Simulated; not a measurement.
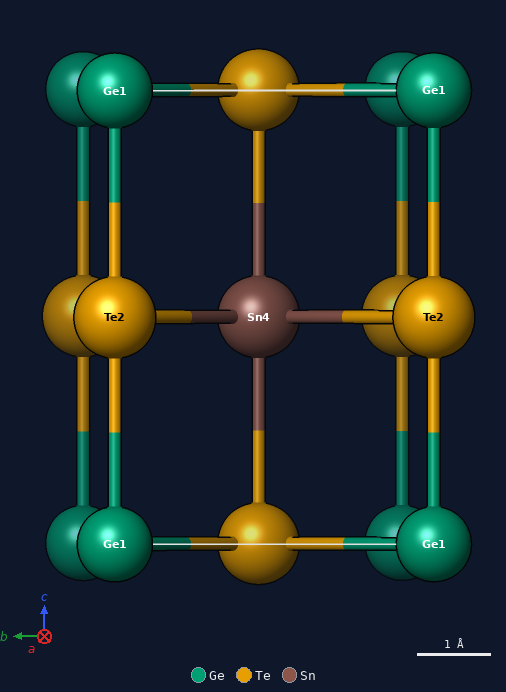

Reference structure: a symmetric starting cell of SnGeTe2 (made from another compound by putting Sn in place of Pb). Style: ball-and-stick. Shown: the cell of the calculation, from a free direction.

All numbers below come from an electronic-structure code, DFT PBE, scalar-relativistic, plane waves, PAW. Set-up: plane-wave cutoff 420 eV; k-point mesh 10 × 10 × 8; occupations gaussian; smearing width 0.1 eV; no spin polarisation.

Change: All lengths are scaled by +3.2 % (volume +9.9 %), the atoms keeping their fractional coordinates. No relaxation follows. The starting cell wasn't computed here and needn't be at equilibrium, so the pressure needn't be due to the change alone.

Input
```yaml
crystal:
  lattice:
    - [4.5888746839, 0.0, 0.0]
    - [0.0, 4.5888746839, 0.0]
    - [0.0, 0.0, 6.4937473124]
  atoms:
    - { symbol: Ge, position: [0.0, 0.0, 0.0] }
    - { symbol: Te, position: [0.0, 0.0, 0.5] }
    - { symbol: Te, position: [0.5, 0.5, 0.0] }
    - { symbol: Sn, position: [0.5, 0.5, 0.5] }
basis:
  ecutwfc: 420
kpoints:
  mp_grid: { grid: [10, 10, 8] }
hamiltonian:
  xc: pbe
scf:
  occupations: { method: gaussian, width: 0.1 }
output:
  forces: true
  stress: true
  eigenvalues: true
```

Launched with:
```bash
dft run input.yaml --threads 1 --pin off --max-ram 1331MiB --backend cpu --events-out ev --progress --plain --runs-dir out
```

What does the calculation give for the changed structure?

The pressure is −4.2 GPa (not all of it need come from the change, since the unchanged cell can be under pressure at this level too). All forces vanish by symmetry. Among the bonded contacts that change: Sn–Te 3.145 → 3.245 Å, Ge–Te 3.145 → 3.245 Å. The space group stays P4/mmm (No. 123).

The changed structure in the same view:

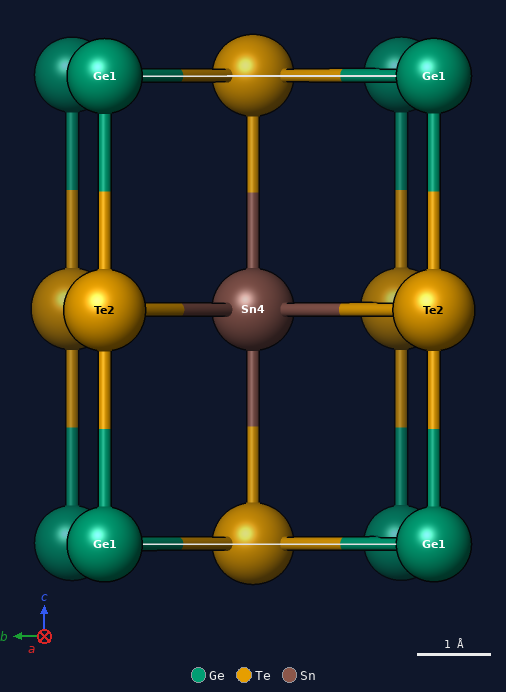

Run time: the PBE single point behind this (4 atoms in its input) took 33 s (wall time) on one thread (processor not recorded). The program was a development build.
